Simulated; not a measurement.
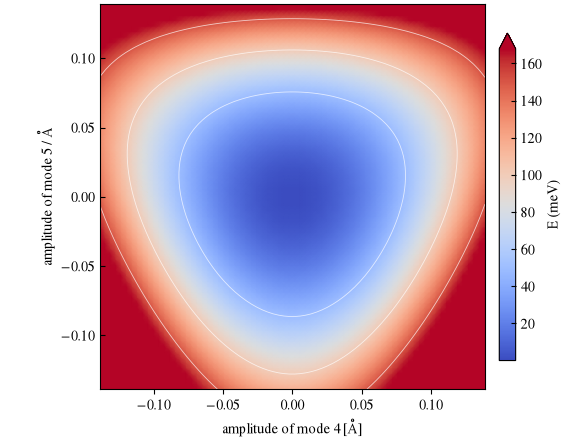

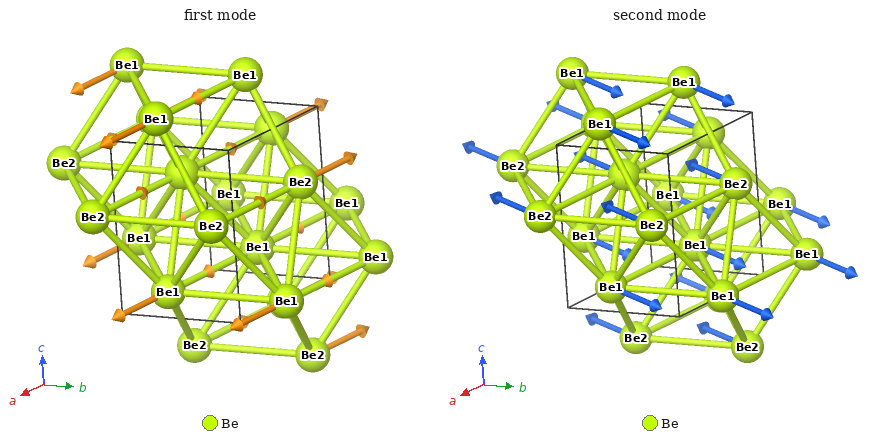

Energy landscape of Be (P6_3/mmc, No. 194; 2 atoms in the cell). The energy is mapped over two normal modes frozen in (zone-centre modes of the 2-atom cell of this scan). First axis: amplitude of mode 4 (485 cm⁻¹), largest displacement. Second axis: amplitude of mode 5 (485 cm⁻¹), largest displacement. Nothing is relaxed (the cell and all other modes fixed). The scan uses a 7 × 7 grid; 28 points were computed and 21 follow by symmetry. Points are written as (first, second). Energies are in meV per cell, from the lowest grid point. These are results of DFT PBE+D3(BJ), scalar-relativistic, plane waves, PAW, not measurements. Settings: cutoff 520 eV, k-mesh 24×24×12 in the order of the run's cell vectors, gaussian smearing 0.15 eV, no spin polarisation.

Drawn: a smooth colour map with a few white contour lines, one colour for all values above the top of the scale. Between grid points the surface is interpolated. The second picture is the structure at the lowest point

Describe this landscape.

The lowest grid point is at (0.000 Å, 0.000 Å). No other kind of well shows on this grid. The highest grid point, (−0.139 Å, −0.139 Å), lies 341 meV above the lowest.

Each point was launched as `dft run input.yaml --threads 1 --pin off --max-ram 2048MiB --backend cpu --events-out ev --progress --plain --runs-dir out`. The whole map (28 points run) took 6.6 min on 1 thread of Arm Neoverse V1, with other jobs on the host.
